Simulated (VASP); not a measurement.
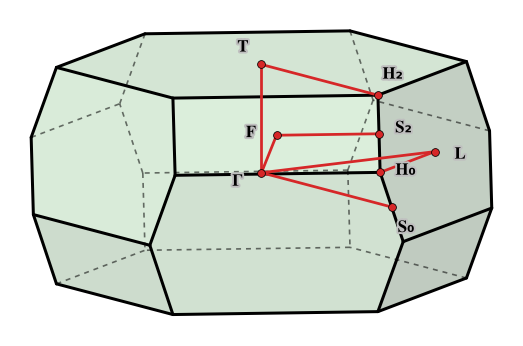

Crystal: CdCl₂, an entry of the Crystallography Open Database, as set up for an electronic-structure calculation. The figure shows the first Brillouin zone with its special points and a band path. All values are computed from the atomic coordinates in the standard setting (tolerance 0.002 Å).

Labels and path follow the convention of Hinuma et al. (2017), as computed by seekpath.

> Name the Bravais lattice of the crystal.

A rhombohedral lattice (hR; extended symbol hR1). The zone is a truncated octahedron in its combinatorial type: 14 faces (6 with 4 edges, 8 with 6 edges), 36 edges, 24 vertices.

> In which order does the conventional band path visit the special points?

Γ–T–H₂ | H₀–L–Γ–S₀ | S₂–F–Γ

The PBE single point behind this (3 atoms in its input) took 4.3 min of wall time on one MPI rank of Intel Xeon Platinum 8375C (Ice Lake). Command: `mpirun -np 1 vasp_std > vasp.out`. The host was shared with other jobs.
